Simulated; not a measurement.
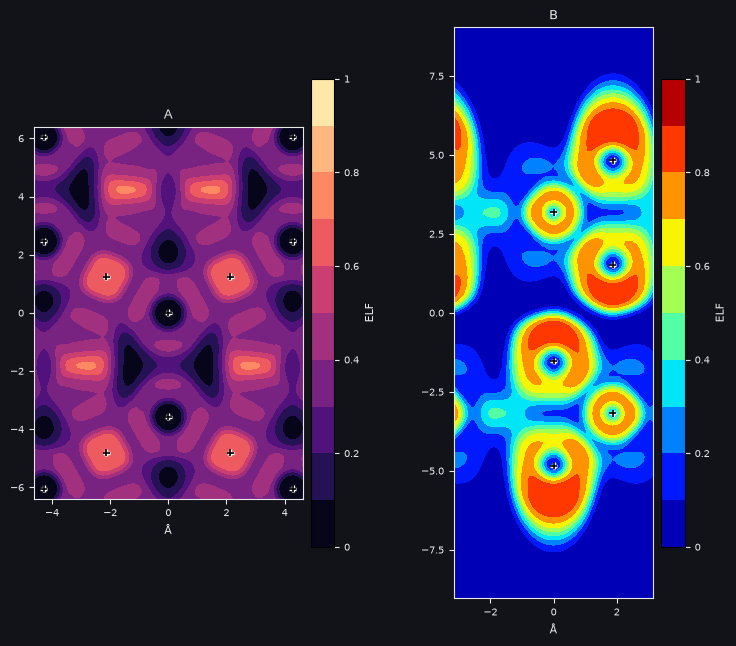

The ELF of 2 systems, each on a plane through atoms (crosses mark nuclei in the plane).

Method: DFT LDA, scalar-relativistic, plane waves, PAW.

System 1: MoSe2 (slab), the (110) plane of the calculation cell, a cut from vacuum to vacuum. Computed without spin polarisation.

```xyz
6
Lattice="3.2461 0.0000 0.0000 -1.6231 2.8112 0.0000 0.0000 0.0000 45.4286" Properties=species:S:1:pos:R:3 pbc="T T T"
Se    0.0000    1.8742   17.8775
Mo    1.6231    0.9371   19.5325
Se    0.0000    1.8742   21.1911
Se    1.6231    0.9371   24.2375
Mo    0.0000    1.8742   25.8961
Se    1.6231    0.9371   27.5511
```

System 2: LaGe12Pt4, the (110) plane of the conventional cell. Space group Im-3; a structure from a database of computed crystals, not necessarily the ambient phase; computed without spin polarisation.

```
La Ge Pt
1.0
     8.55174    0.00000    0.00000
     0.00000    8.55174    0.00000
     0.00000    0.00000    8.55174
La Ge Pt
2 24 8
Cartesian
  0.0000 0.0000 0.0000
  4.2759 4.2759 4.2759
  7.2667 0.0000 3.0318
  2.9908 4.2759 7.3076
  1.2851 0.0000 5.5200
  5.5609 4.2759 1.2441
  2.9908 4.2759 1.2441
  7.2667 0.0000 5.5200
  1.2851 0.0000 3.0318
  5.5609 4.2759 7.3076
  0.0000 3.0318 7.2667
  4.2759 7.3076 2.9908
  0.0000 5.5200 1.2851
  4.2759 1.2441 5.5609
  4.2759 1.2441 2.9908
  0.0000 5.5200 7.2667
  0.0000 3.0318 1.2851
  4.2759 7.3076 5.5609
  3.0318 7.2667 0.0000
  7.3076 2.9908 4.2759
  5.5200 1.2851 0.0000
  1.2441 5.5609 4.2759
  1.2441 2.9908 4.2759
  5.5200 7.2667 0.0000
  3.0318 1.2851 0.0000
  7.3076 5.5609 4.2759
  2.1379 2.1379 6.4138
  6.4138 6.4138 2.1379
  6.4138 2.1379 2.1379
  2.1379 6.4138 6.4138
  2.1379 6.4138 2.1379
  6.4138 2.1379 6.4138
  2.1379 2.1379 2.1379
  6.4138 6.4138 6.4138
```

Q: Which map belongs to which system?

A: Panel A is system 2, LaGe12Pt4: the plane holds Ge and Pt. Ge–Pt (2.47 Å): the ELF is about 0.40 at the midpoint. Panel B is system 1, MoSe2: the plane holds Se and Mo. Mo–Se (2.50 Å): the ELF is about 0.50 at the midpoint.

Time and hardware: of two timed runs behind this (LDA cell relaxation; inputs of 6 to 17 atoms), the shorter needed 79 s of wall time and the longer 87 s, on 2 to 4 threads of Arm Neoverse V1 or Intel Xeon Platinum 8488C (Sapphire Rapids). Launch command of the longer: `dft run input.yaml --threads 2 --pin off --max-ram 5120MiB --backend cpu --events-out ev --progress --plain --runs-dir out`. The hosts were shared, so the times are rough. The program was a development build.
